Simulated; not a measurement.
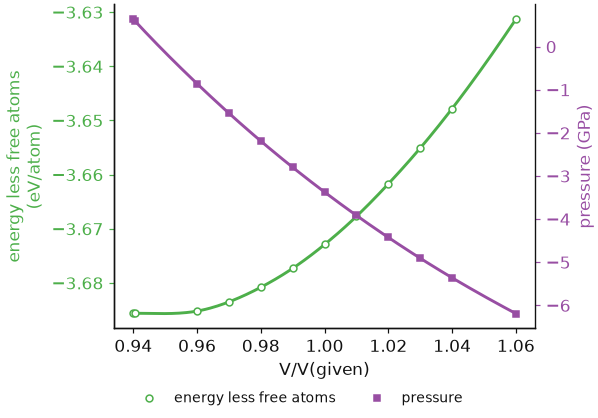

Figure. Energy less free atoms and pressure against V/V(given) for ZnSe, space group F-43m (No. 216).

V(given) is 22.76 Å³/atom.

The energy less free atoms rises from −3.6856 eV/atom at V/V(given) 0.9400 to −3.6313 eV/atom at 1.0600. The pressure falls from 0.636 GPa at V/V(given) 0.9400 to −6.191 GPa at 1.0600, and changes sign near 0.948. The volume at zero pressure from a fit of the pressures is 21.6 Å³/atom. The bulk modulus from that fit is 71.6 GPa.

Computed with an electronic-structure code: periodic Kohn-Sham DFT of a crystal at fixed atoms, scaled to the stated factor times the given cell; pressure positive in compression, energy less spherical unpolarised free atoms. Level: LDA.

method all-electron LAPW; relativity scalar; k mesh 8×8×8; occupations Fermi–Dirac; smearing width 0.03 eV; basis error target 1 (meV/atom); nucleus Gaussian.

Cell as given: a = 4.008 Å, b = 4.008 Å, c = 4.008 Å, α = 60.00°, β = 60.00°, γ = 60.00°; 2 atoms.

Time and hardware: 12 timed runs behind this (inputs of 2 atoms) took 6.8 to 12 s of wall time each (median 8.8 s), on one thread of Intel Xeon 6975P-C (Granite Rapids). The hosts were shared, so the times are rough. The program was a development build.
